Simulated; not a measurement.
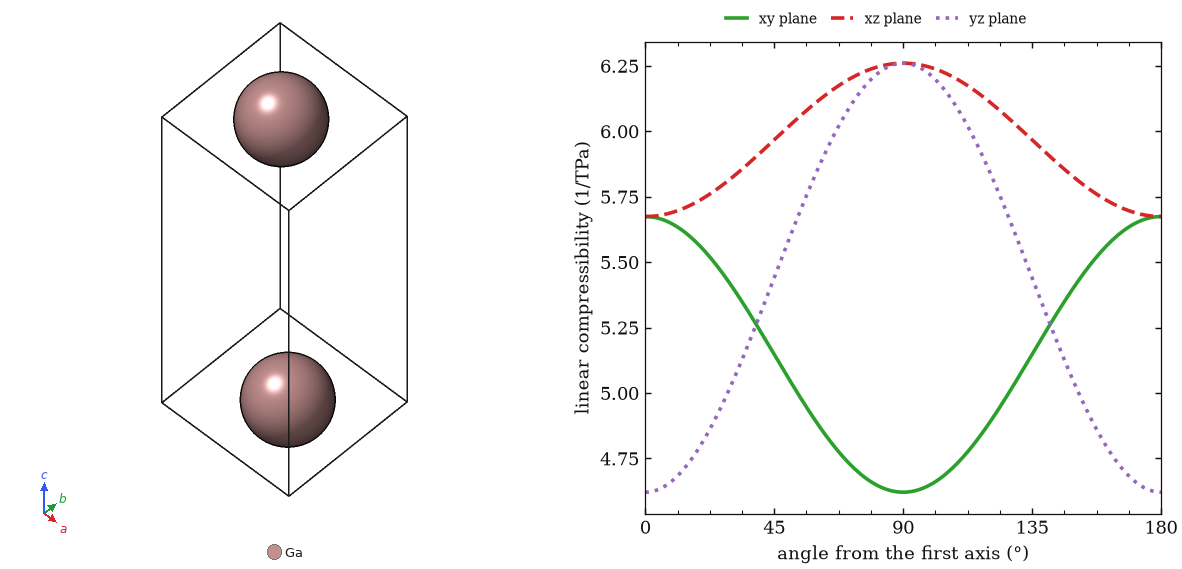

Caption: Linear compressibility under hydrostatic pressure as a function of direction in the xy, xz and yz planes for Ga, space group Cmcm (No. 63). The cell is drawn beside the plot.

The linear compressibility is 5.67, 4.62 and 6.26 1/TPa along x, y and z. Over all directions E runs from 6.9 to 98.5 GPa, a ratio of 14, a strong anisotropy; the crystal is close to a mechanical instability, so the softest values aren't well resolved. E is 98.5 GPa along x, 54.5 GPa along y and 53.9 GPa along z, and 14.0 GPa along the body diagonal x + y + z. The Hill averages are K = 60.5 GPa and G = 15.4 GPa, Poisson's ratio 0.38; K/G = 3.93.

Method: elastic stress-strain coefficients at zero temperature from small strains of the given cell, Voigt order xx yy zz yz xz xy, Cartesian axes of the cell vectors; plane waves with PAW datasets, Γ-centred k mesh. Level: PBEsol, no spin polarisation.

wave cutoff 420 eV; k mesh 16×16×14; occupations Fermi–Dirac; smearing width 0.15 eV; ions relaxed; strain amplitude 0.005.

Structure:
```
CELL_PARAMETERS angstrom
1.36856 -3.97248 0.00000
1.36856 3.97248 0.00000
0.00000 0.00000 3.30573
ATOMIC_POSITIONS crystal
Ga 0.86628 0.13372 0.25000
Ga 0.13372 0.86628 0.75000
```

Caveats: metal sensitive to the k mesh.

Input of the run:
```
crystal:
  lattice:
    - [1.3685615647, -3.9724823776, 0.0]
    - [1.3685615647, 3.9724823776, 0.0]
    - [0.0, 0.0, 3.3057330477]
  atoms:
    - { symbol: Ga, position: [0.8662816437, 0.1337183563, 0.25] }
    - { symbol: Ga, position: [0.1337183563, 0.8662816437, 0.75] }
basis:
  ecutwfc: 420
kpoints:
  mp_grid: { grid: [16, 16, 14] }
hamiltonian:
  xc: pbesol
scf:
  occupations: { method: fermi_dirac, width: 0.15 }
output:
  forces: true
  stress: true
  eigenvalues: true
elastic:
  mode: relaxed_ion
  amplitude: 0.005
```

Launched with:
```bash
dft run input.yaml --threads 1 --pin off --max-ram 3072MiB --backend cpu --events-out ev --progress --plain --runs-dir out
```

Timing: the PBEsol elastic-constant run behind this (2 atoms in its input) took 34 min (wall time) on one thread of Arm Neoverse V2, with a peak memory of 0.91 GiB. The host was shared, and the program was a development build.
